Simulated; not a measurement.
**LiF: density, localisation and related maps**

Input file:

```
crystal:
  lattice:
    - [3.1040325418, 0.0, 0.0]
    - [-1.5520162709, 2.6881710354, 0.0]
    - [0.0, 0.0, 5.1700766017]
  atoms:
    - { symbol: Li, position: [0.3333333333, 0.6666666667, 0.3810713234] }
    - { symbol: Li, position: [0.6666666667, 0.3333333333, 0.8810713234] }
    - { symbol: F, position: [0.3333333333, 0.6666666667, 0.9939266766] }
    - { symbol: F, position: [0.6666666667, 0.3333333333, 0.4939266766] }
basis:
  ecutwfc: 520.0
kpoints:
  mp_grid: { grid: [9, 9, 6] }
hamiltonian:
  xc: pbe
scf:
  occupations: { method: gaussian, width: 0.05 }
output:
  forces: true
  stress: true
  eigenvalues: true
  write_density: true
  write_potential: true
  elf: true
  volumetric_format: npy
```

Command:

```sh
dft run input.yaml --threads 1 --pin off --max-ram 2048MiB --backend cpu --events-out ev --progress --plain --runs-dir out
```

Below, planes, directions and counts refer to the conventional cell (a = 3.10 Å, b = 3.10 Å, c = 5.17 Å, α = 90.00°, β = 90.00°, γ = 120.00°).

Space group P6₃mc; a cell that goes back to a database of computed crystals (as listed there, or changed since), not necessarily the ambient phase.

The calculation used an electronic-structure code, DFT PBE, scalar-relativistic, plane waves, PAW.

In a PAW calculation such maps are meaningful between the atoms, not at the nuclei.

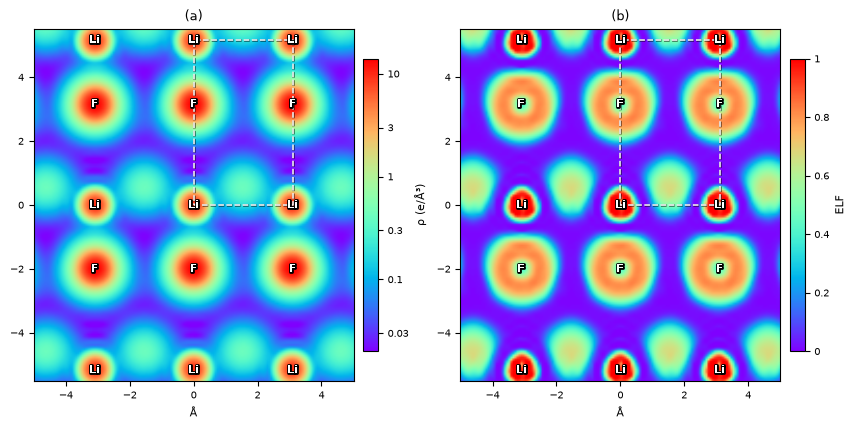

Figure 1. (a) valence charge density (pseudo); (b) electron localisation function on the (100) plane of the conventional cell.

Read the bonding off the picture.

- Atoms in the plane: Li and F.
- Atoms just off the plane (Li, 0.9 Å away and F, 0.9 Å away) can leave unmarked features too.
- Li–F (2.00 Å): ρ is about 0.27 e/Å³ halfway; the ELF peaks at about 0.85 in the valence shell of F, 0.7 Å from its nucleus, and falls to about 0 next to Li: an ionic contact with no shared pair.
- Between the atoms the lowest density in this plane is 0.02 e/Å³.
- The features right at Li lie inside the PAW spheres, where the map follows smoothed inner orbitals and isn't to be read closely.

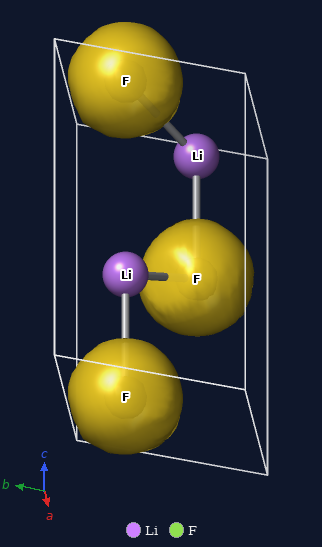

Figure 2. Isosurface of the ELF at 0.7 (yellow), seen at an oblique angle. Core shells and regions of very low density are left out. Sticks mark near contacts.

Where are the electrons localised?

The ELF exceeds this value in two regions wrapped around F (the valence shell of each), counted in one cell of 4 atoms. Regions shared between cells count once. Along the contacts the grid gives the following. Li–F (1.88 Å): the ELF peaks at about 0.80 in the valence shell of F, 0.6 Å from its nucleus, and falls to about 0 next to Li; an ionic contact with no shared pair.

Does the calculation give a band gap?

It is gapped, with a Kohn–Sham gap of 7.5 eV at the computed k-points (the band edges may lie off the mesh, which would make the gap smaller).

Timing: the PBE single point behind this (4 atoms in its input) took 3.9 s on one thread of Intel Xeon Platinum 8488C (Sapphire Rapids). The host was shared, so the time is rough. The program was a development build.
